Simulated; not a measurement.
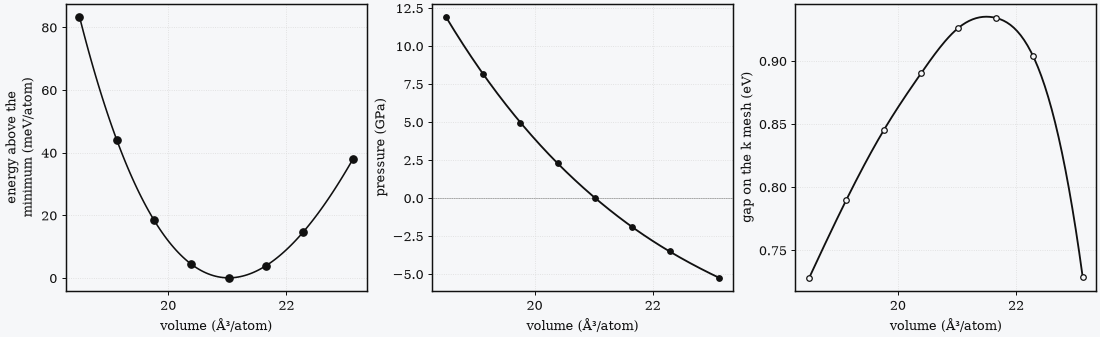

Calculation: third-order Birch-Murnaghan fit to density functional energies at scaled volumes of the given relaxed cell, shape and atoms relaxed at each volume (as far as symmetry leaves them free); energies count from the fitted minimum; plane waves with PAW datasets, Γ-centred k mesh. Level: PBE, no spin polarisation.

- wave cutoff: 420 eV
- k mesh: 9×9×9
- occupations: Gaussian
- smearing width: 0.02 eV

Cell as given: a = 6.814 Å, b = 6.814 Å, c = 6.814 Å, α = 33.12°, β = 33.12°, γ = 33.12°; 4 atoms.

Caption: Energy above the minimum, pressure and gap on the k mesh against volume for GaP, space group R-3m (No. 166).

A third-order Birch–Murnaghan fit gives V0 = 21.02 Å³/atom, B0 = 69.2 GPa and B′ = 4.7. The energy above the minimum is 83.3 meV/atom at volume 18.500 Å³/atom and 37.9 meV/atom at 23.125 Å³/atom; the lowest computed point is at volume 21.023 Å³/atom (0.0 meV/atom). The pressure falls from 11.92 GPa at volume 18.500 Å³/atom to −5.26 GPa at 23.125 Å³/atom, and changes sign near 21.02 Å³/atom. The gap on the k mesh stays open and runs from 0.728 eV at volume 18.500 Å³/atom to 0.729 eV at 23.125 Å³/atom, with its largest value, 0.934 eV, at 21.654 Å³/atom.

Caveats: odd k mesh can miss points on the zone edge.

Wall-clock times with 4 atoms in the input, where recorded: PBE cell relaxation, 46 s; PBE fixed-volume relaxation (7 runs), 34 to 50 s each. They ran on one thread of Arm Neoverse V1. Each time covers all that its run computed. The hosts were shared, so the times are rough. The program was a development build.
